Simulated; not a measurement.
**Run report: Ge3N4, geometry relaxation (part 2 of 2)**

The same run, continued: Ge3N4 (14 atoms in the cell); DFT, PBE, plane-wave PAW, default files, scalar-relativistic, no spin polarisation; cutoff 420 eV, 6×6×6 k-mesh, Fermi–Dirac smearing of 0.02 eV. The structure derives from an entry of the Crystallography Open Database. It belongs to a series of runs on one base structure; here: ions relaxed at fixed cell.

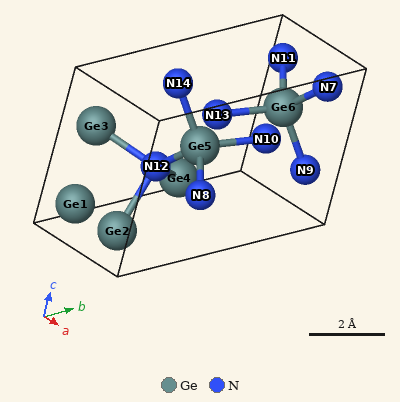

Figure 1. The geometry at step 2 of the log (ball-and-stick view of the cell of the calculation, seen slightly off an axis; atoms are numbered from 1 in the order of the input).

**Output, continued**
```
  k-point 2: bands = ["-12.7765", "-12.7765", "-12.7760", "-12.7705", "-12.7705", "-12.7697", "-12.6925", "-12.6925", "-12.6875", "-12.6875", "-12.4125", "-12.3762", "-12.3762", "-12.3210", "-12.2966", "-12.2966", "-12.2379", "-12.2379", "-12.2248", "-12.2090", "-12.1999", "-12.1999", "-12.1886", "-12.1758", "-12.1758", "-12.1679", "-12.1679", "-12.1395", "-12.1395", "-12.1197", "-5.8379", "-4.2494", "-3.0257", "-2.3822", "-2.3822", "-2.0462", "-1.8652", "-1.8652", "2.0813", "3.1889", "3.4092", "3.4092", "4.5029", "5.7268", "5.7268", "6.3531", "7.3639", "7.3639", "7.8622", "8.5621", "8.5621", "8.7937", "9.3627", "9.5386", "9.5386", "10.1739", "10.1739", "10.9274", "10.9274", "11.1663", "11.4725", "11.4725", "14.5489", "15.2486", "15.2486", "15.2891", "15.6334", "17.2166", "17.9450", "17.9450", "18.5494", "18.8974", "19.8349", "19.8349", "20.6614", "20.6910"]
  k-point 15: bands = ["-12.7784", "-12.7784", "-12.7736", "-12.7736", "-12.7673", "-12.7673", "-12.6900", "-12.6900", "-12.6899", "-12.6899", "-12.3677", "-12.3677", "-12.3327", "-12.3327", "-12.2813", "-12.2813", "-12.2654", "-12.2654", "-12.2322", "-12.2322", "-12.1972", "-12.1972", "-12.1877", "-12.1877", "-12.1711", "-12.1711", "-12.1578", "-12.1578", "-12.1410", "-12.1410", "-4.7929", "-4.7929", "-3.6448", "-3.6448", "-2.2387", "-2.2387", "-1.5593", "-1.5593", "3.3108", "3.3108", "4.7694", "4.7694", "5.1188", "5.1188", "6.4313", "6.4313", "6.8170", "6.8170", "7.3867", "7.3867", "8.2382", "8.2382", "8.4593", "8.4593", "9.6080", "9.6080", "10.1159", "10.1159", "10.2723", "10.2723", "11.2440", "11.2440", "16.5191", "16.5191", "17.0730", "17.0730", "17.3907", "17.3907", "17.7370", "17.7370", "19.2407", "19.2407", "20.2864", "20.2864", "20.4860", "20.4860"]
--- Relaxed structure (2 steps of the walk, 2 accepted, 0 SCFs on fresh bases) ---
  F+E_penalty+E_count = -28840.59724449 eV   max|allowed force component| = 7.673e-3 eV/Å
  atoms:
    - { symbol: Ge, position: [0.125, 0.125, 0.125] }
    - { symbol: Ge, position: [0.625, 0.125, 0.125] }
    - { symbol: Ge, position: [0.125, 0.125, 0.625] }
    - { symbol: Ge, position: [0.125, 0.625, 0.125] }
    - { symbol: Ge, position: [0.5, 0.5, 0.5] }
    - { symbol: Ge, position: [0.75, 0.75, 0.75] }
    - { symbol: N, position: [0.8831999999999999, 0.8831999999999999, 0.8831999999999999] }
    - { symbol: N, position: [0.8995999999999997, 0.3668, 0.3668] }
    - { symbol: N, position: [0.8831999999999999, 0.8831999999999999, 0.35039999999999993] }
    - { symbol: N, position: [0.3668, 0.8995999999999997, 0.3668] }
    - { symbol: N, position: [0.35039999999999993, 0.8831999999999999, 0.8831999999999999] }
    - { symbol: N, position: [0.3668, 0.3668, 0.3668] }
    - { symbol: N, position: [0.8831999999999999, 0.35039999999999993, 0.8831999999999999] }
    - { symbol: N, position: [0.3668, 0.3668, 0.8995999999999997] }
--- Löwdin populations: 14 sites ---
  site symbol       q [e]
     0     Ge     12.8468
     1     Ge     12.8468
     2     Ge     12.8468
     3     Ge     12.8468
     4     Ge     12.8484
     5     Ge     12.8484
     6      N      5.8142
     7      N      5.8142
     8      N      5.8142
     9      N      5.8142
    10      N      5.8142
    11      N      5.8142
    12      N      5.8142
    13      N      5.8142
  spilling = 0.003247 (of n_electrons = 124.000000)
```

**File populations.tsv**
```
# site	symbol	l	j	q
# orbitals = lowdin
# n_electrons = 124.000000
# spilling = 0.003247
0	Ge	0_4S	-	0.985319
0	Ge	1_4P	-	1.863795
0	Ge	2_3D	-	9.997708
1	Ge	0_4S	-	0.985319
1	Ge	1_4P	-	1.863795
1	Ge	2_3D	-	9.997708
2	Ge	0_4S	-	0.985319
2	Ge	1_4P	-	1.863795
2	Ge	2_3D	-	9.997708
3	Ge	0_4S	-	0.985319
3	Ge	1_4P	-	1.863795
3	Ge	2_3D	-	9.997708
4	Ge	0_4S	-	1.048271
4	Ge	1_4P	-	1.805057
4	Ge	2_3D	-	9.995118
5	Ge	0_4S	-	1.048271
5	Ge	1_4P	-	1.805057
5	Ge	2_3D	-	9.995118
6	N	0_2S	-	1.498082
6	N	1_2P	-	4.316073
7	N	0_2S	-	1.498082
7	N	1_2P	-	4.316073
8	N	0_2S	-	1.498082
8	N	1_2P	-	4.316073
9	N	0_2S	-	1.498082
9	N	1_2P	-	4.316073
10	N	0_2S	-	1.498082
10	N	1_2P	-	4.316073
11	N	0_2S	-	1.498082
11	N	1_2P	-	4.316073
12	N	0_2S	-	1.498082
12	N	1_2P	-	4.316073
13	N	0_2S	-	1.498082
13	N	1_2P	-	4.316073
```

**File rho_z.tsv**
```
# z_ang	rho[e/angstrom^3]
# format = dft-planar-average/11
# lattice	0.000000000	4.154550000	4.154550000
# lattice	4.154550000	0.000000000	4.154550000
# lattice	4.154550000	4.154550000	0.000000000
# sites	14
# site	32	1.038637500	1.038637500	1.038637500
# site	32	1.038637500	3.115912500	3.115912500
# site	32	3.115912500	3.115912500	1.038637500
# site	32	3.115912500	1.038637500	3.115912500
# site	32	4.154550000	4.154550000	4.154550000
# site	32	6.231825000	6.231825000	6.231825000
# site	7	7.338597120	7.338597120	7.338597120
# site	7	3.047777880	5.261322120	5.261322120
# site	7	5.125052880	5.125052880	7.338597120
# site	7	5.261322120	3.047777880	5.261322120
# site	7	7.338597120	5.125052880	5.125052880
# site	7	3.047777880	3.047777880	3.047777880
# site	7	5.125052880	7.338597120	5.125052880
# site	7	5.261322120	5.261322120	3.047777880
0.000000	5.711952e-1
0.146886	6.065053e-1
0.293771	8.045811e-1
0.440657	1.212777e0
0.587542	1.699512e0
0.734428	1.928828e0
0.881313	1.699512e0
1.028199	1.212777e0
1.175084	8.045811e-1
1.321970	6.065053e-1
1.468855	5.711952e-1
1.615741	6.206200e-1
1.762626	6.978154e-1
1.909512	7.628108e-1
2.056397	7.962854e-1
2.203283	8.027257e-1
2.350168	7.984341e-1
2.497054	8.081274e-1
2.643939	8.590500e-1
2.790825	9.337206e-1
2.937710	9.445905e-1
3.084596	8.419710e-1
3.231482	7.143828e-1
3.378367	6.870455e-1
3.525253	7.602428e-1
3.672138	8.107441e-1
3.819024	7.602428e-1
3.965909	6.870455e-1
4.112795	7.143828e-1
4.259680	8.419710e-1
4.406566	9.445905e-1
4.553451	9.337206e-1
4.700337	8.590500e-1
4.847222	8.081274e-1
4.994108	7.984341e-1
5.140993	8.027257e-1
5.287879	7.962854e-1
5.434764	7.628108e-1
5.581650	6.978154e-1
5.728535	6.206200e-1
```

**Trajectory as extended XYZ (Å, eV, eV/Å), 2 frames, from step=1 to step=2**
```
14
Lattice="0.0000 4.1546 4.1546 4.1546 0.0000 4.1546 4.1546 4.1546 0.0000" Properties=species:S:1:pos:R:3:forces:R:3 step=1 energy=-28840.59724
Ge    1.0386    1.0386    1.0386    0.0000   0.0000   0.0000
Ge    1.0386    3.1159    3.1159    0.0000   0.0000   0.0000
Ge    3.1159    3.1159    1.0386    0.0000   0.0000   0.0000
Ge    3.1159    1.0386    3.1159    0.0000   0.0000   0.0000
Ge    4.1546    4.1546    4.1546    0.0000   0.0000   0.0000
Ge    6.2318    6.2318    6.2318    0.0000   0.0000   0.0000
N     7.3386    7.3386    7.3386    0.0077   0.0077   0.0077
N     3.0478    5.2613    5.2613   -0.0077   0.0077   0.0077
N     5.1251    5.1251    7.3386   -0.0077  -0.0077   0.0077
N     5.2613    3.0478    5.2613    0.0077  -0.0077   0.0077
N     7.3386    5.1251    5.1251    0.0077  -0.0077  -0.0077
N     3.0478    3.0478    3.0478   -0.0077  -0.0077  -0.0077
N     5.1251    7.3386    5.1251   -0.0077   0.0077  -0.0077
N     5.2613    5.2613    3.0478    0.0077   0.0077  -0.0077
14
Lattice="0.0000 4.1546 4.1546 4.1546 0.0000 4.1546 4.1546 4.1546 0.0000" Properties=species:S:1:pos:R:3:forces:R:3 step=2 energy=-28840.59724
Ge    1.0386    1.0386    1.0386    0.0000   0.0000   0.0000
Ge    1.0386    3.1159    3.1159    0.0000   0.0000   0.0000
Ge    3.1159    3.1159    1.0386    0.0000   0.0000   0.0000
Ge    3.1159    1.0386    3.1159    0.0000   0.0000   0.0000
Ge    4.1546    4.1546    4.1546    0.0000   0.0000   0.0000
Ge    6.2318    6.2318    6.2318    0.0000   0.0000   0.0000
N     7.3386    7.3386    7.3386    0.0077   0.0077   0.0077
N     3.0478    5.2613    5.2613   -0.0077   0.0077   0.0077
N     5.1251    5.1251    7.3386   -0.0077  -0.0077   0.0077
N     5.2613    3.0478    5.2613    0.0077  -0.0077   0.0077
N     7.3386    5.1251    5.1251    0.0077  -0.0077  -0.0077
N     3.0478    3.0478    3.0478   -0.0077  -0.0077  -0.0077
N     5.1251    7.3386    5.1251   -0.0077   0.0077  -0.0077
N     5.2613    5.2613    3.0478    0.0077   0.0077  -0.0077
```

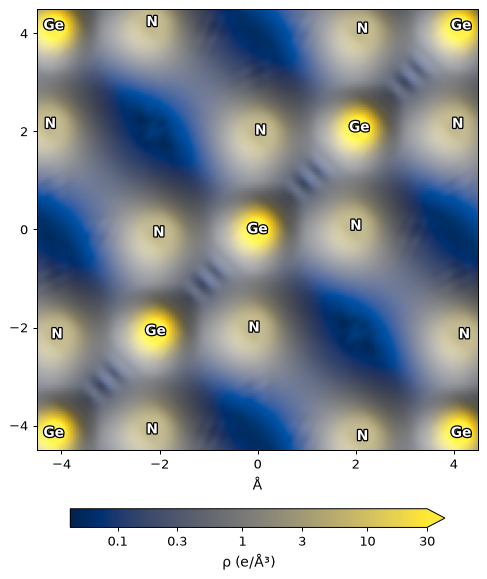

Figure 2. Valence electron density on the (010) plane of the conventional cell. Atoms in the plane: Ge and N. Ge–N (2.01 Å): the density is about 0.71 e/Å³ at the midpoint. Away from the nuclei the density in this plane falls to 0.04 e/Å³ at its lowest. The fields are those of the smooth PAW valence density.

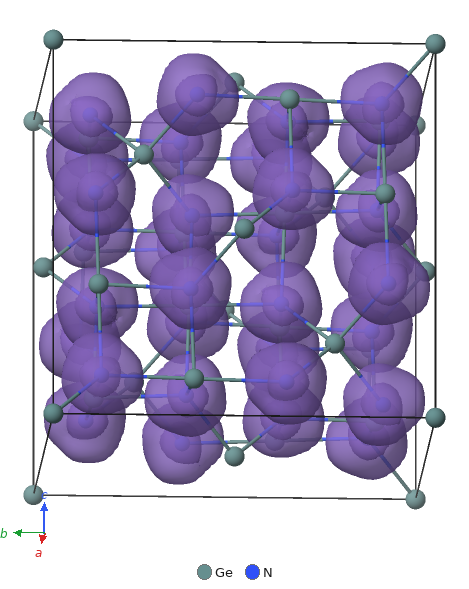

Figure 3. Isosurface of the electron localisation function at 0.7 (purple), seen at an oblique angle. Core shells and regions of very low density are left out. Sticks mark near contacts. The outline is the cell set on symmetry axes. Values along some short contacts: Ge–N (1.92 Å): the ELF is about 0.60 at the midpoint. Ge–N (2.01 Å): the ELF is about 0.55 at the midpoint.

The run was set up as follows.

**Input file**
```yaml
crystal:
  lattice:
    - [0.0, 4.15455, 4.15455]
    - [4.15455, 0.0, 4.15455]
    - [4.15455, 4.15455, 0.0]
  atoms:
    - { symbol: Ge, position: [0.125, 0.125, 0.125] }
    - { symbol: Ge, position: [0.625, 0.125, 0.125] }
    - { symbol: Ge, position: [0.125, 0.125, 0.625] }
    - { symbol: Ge, position: [0.125, 0.625, 0.125] }
    - { symbol: Ge, position: [0.5, 0.5, 0.5] }
    - { symbol: Ge, position: [0.75, 0.75, 0.75] }
    - { symbol: "N", position: [0.8832, 0.8832, 0.8832] }
    - { symbol: "N", position: [0.8996, 0.3668, 0.3668] }
    - { symbol: "N", position: [0.8832, 0.8832, 0.3504] }
    - { symbol: "N", position: [0.3668, 0.8996, 0.3668] }
    - { symbol: "N", position: [0.3504, 0.8832, 0.8832] }
    - { symbol: "N", position: [0.3668, 0.3668, 0.3668] }
    - { symbol: "N", position: [0.8832, 0.3504, 0.8832] }
    - { symbol: "N", position: [0.3668, 0.3668, 0.8996] }
kpoints:
  mp_grid: { grid: [6, 6, 6] }
scf:
  occupations: { method: fermi_dirac, width: 0.02 }
hamiltonian:
  xc: pbe
  pseudopotentials: { kind: paw }
output:
  forces: true
  stress: true
  populations: true
  efg:
    quadrupole_moments_barn: { Ge: -0.196, "N": 0.02044 }
    contact_densities: true
  write_density: true
  write_potential: true
  elf: true
  volumetric_format: npy
relax:
  f_tol: 0.02
  max_steps: 60
```

Launch command:
```bash
dft run input.yaml --threads 4 --pin off --max-ram 8192MiB --backend cpu --events-out ev --progress --plain --runs-dir out
```

**Results in brief**

```tsv
quantity	value
outcome	converged
space group (tolerance 0.01 Å)	Fd-3m (227)
electrons treated	124
free energy	−28840.5972 eV
Fermi energy	12.543 eV
gap on the k-point mesh	1.90 eV
pressure	0.34 GPa
final volume	143.42 Å³
field gradient V_zz (10²¹ V/m²)	Ge −0.23, Ge −0.23, Ge −0.23, Ge −0.23, Ge 0.0000, Ge 0.0000, N 4.23, N 4.23 (the first 8 of 14 sites)
largest force (length of the vector) at the end	0.013 eV/Å
final cell	a = 5.875 Å, b = 5.875 Å, c = 5.875 Å, α = 60.00°, β = 60.00°, γ = 60.00°
hardware	4 threads of AMD EPYC (Zen 5), 64 GiB of memory available, shared host
wall time	2.7 s (CPU time 8.5 s)
peak memory	0.72 GiB
```

**Notes**

The program warns: the SCF threshold is looser than advised for the printed stress.
